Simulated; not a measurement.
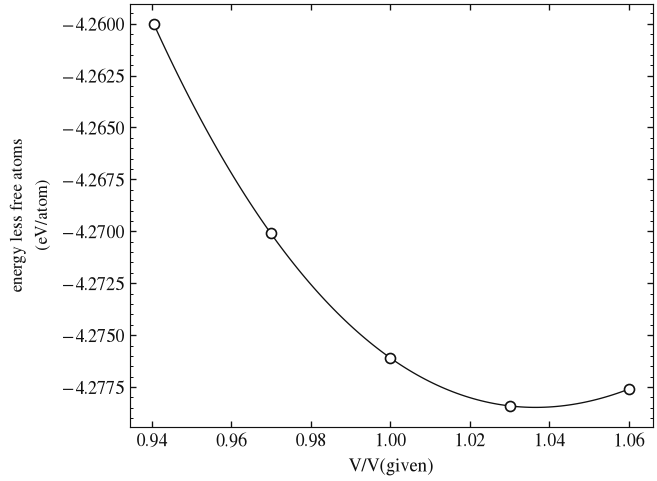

The figure shows the energy less free atoms against V/V(given).

Computed with an electronic-structure code: periodic Kohn-Sham DFT of a crystal at fixed atoms, scaled to the stated factor times the given cell, energy less spherical unpolarised free atoms. Level: PBE.

For which of these solids was it computed?
A. F, P6_3/mmc (No. 194), 10.7 Å³/atom
B. NaF, Fm-3m (No. 225), 12.5 Å³/atom
C. N, Fm-3m (No. 225), 7.6 Å³/atom

Answer. B, NaF: energy less free atoms from −4.2784 eV/atom to −4.2600 eV/atom, V0 13 Å³/atom, B0 44.2 GPa. The others give: N, energy less free atoms from −3.8429 eV/atom to −3.8315 eV/atom, V0 7.601 Å³/atom, B0 175 GPa; F, energy less free atoms from −0.9695 eV/atom to −0.9663 eV/atom, V0 10.66 Å³/atom, B0 55.6 GPa.

For F, limits of the calculation: the atomic fractions, and in a volume scan the shape, are frozen while scaling, which makes layered, chain and framework solids too stiff.

Cost: 15 timed runs behind this took 7.4 to 23 s of wall time each (median 8.5 s), on one thread (processor not recorded). The program was a development build.
